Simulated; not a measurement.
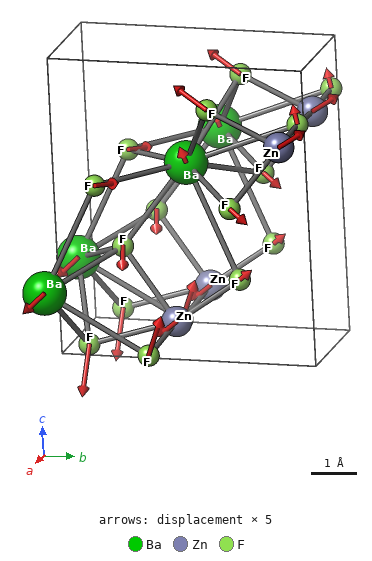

This is a relaxation of a crystal of BaZnF₄ (built on the database structure type). The starting structure is drawn; red arrows show the displacements (the part carried along by the change of the cell is left out), magnified 5 times.

Style: ball-and-stick. Shown: the cell of the calculation, reduced to other axes, repeated 2 × 1 × 1 with one cell outlined, slightly off an axis. Lengths and directions refer to the drawn axes.

Case: shaken.

Method: DFT, PBEsol, plane waves, PAW.

Input
```yaml
crystal:
  lattice:
    - [2.1933167348, -7.2048849714, -0.0598193899]
    - [1.9518072679, 7.1356720161, -0.0057220565]
    - [-0.0914591333, 0.0216341657, 5.8629575813]
  atoms:
    - { symbol: Ba, position: [0.852375763, 0.1632758606, 0.9369629866] }
    - { symbol: Ba, position: [0.1508327388, 0.8406074851, 0.4507620079] }
    - { symbol: Zn, position: [0.421932261, 0.6048590457, 0.4813828077] }
    - { symbol: Zn, position: [0.6263054647, 0.444118201, 0.0149474316] }
    - { symbol: F, position: [0.9217570662, 0.0481900409, 0.5285671965] }
    - { symbol: F, position: [0.093358915, 0.9237796119, 0.0111731582] }
    - { symbol: F, position: [0.4226793698, 0.5141920945, 0.8305508498] }
    - { symbol: F, position: [0.564564669, 0.4884964611, 0.301037667] }
    - { symbol: F, position: [0.6900597278, 0.2987128786, 0.2119543688] }
    - { symbol: F, position: [0.2602154709, 0.669098756, 0.7012673672] }
    - { symbol: F, position: [0.7059216795, 0.3725529073, 0.7398735139] }
    - { symbol: F, position: [0.3400204848, 0.6650453917, 0.2351955245] }
kpoints:
  mp_grid: { grid: [4, 4, 4] }
hamiltonian:
  xc: pbesol
scf:
  occupations: { method: fermi_dirac, width: 0.05 }
relax:
  f_tol: 0.01
  cell: {}
  max_steps: 120
```

Atoms of which element are displaced furthest, and by how much?

Answer. Fluorine: up to 0.26 Å, against 0.17 Å for zinc.

What happened in the run?

Answer. The energy falls by 97.2 meV per atom in 7 accepted moves (9 points after the start). Largest force component: 2.4 eV/Å at the start, 0.0005 eV/Å at the end. The pressure goes from 4.85 to 0.00 GPa. At 2 points the geometry stayed and the basis and grid were re-selected for the new cell (energy shift of 1.3 meV per atom at most each time). The largest move relative to the cell is that of F7, 0.26 Å along [3 0 −2]. Largest moves by element: F 0.26 Å, Zn 0.17 Å, Ba 0.15 Å. The drawn cell changes as follows: a 4.146 → 4.172 Å (+0.6 %), b 5.864 → 5.828 Å (−0.6 %), c 7.398 → 7.570 Å (+2.3 %), β 75.7° → 74.0°, γ 88.2° → 90.0°; the volume changes by +1.6 %. Near-neighbour distances that change, for instance: Zn4–F7 2.255 → 1.972 Å, Ba1–F5 3.706 → 3.429 Å, Zn4–F8 1.849 → 2.099 Å, Ba1–F10 2.460 → 2.677 Å. Among the angles between lasting bonds that change: F5–Zn3–F5 153.4° → 171.0°, Zn3–F5–Zn3 153.4° → 171.0°, F5–Zn3–F7 74.1° → 86.0°. The space group (tolerance 0.01 Å) goes from P1 (No. 1) to Cmc2_1 (No. 36).

Run time: the PBEsol relaxation behind this (12 atoms in its input) needed 67 s (wall time) on one NVIDIA H100 GPU, with 2 threads of AMD EPYC 7R13 (Zen 3). The host was shared, so the time is rough. The program was a development build.
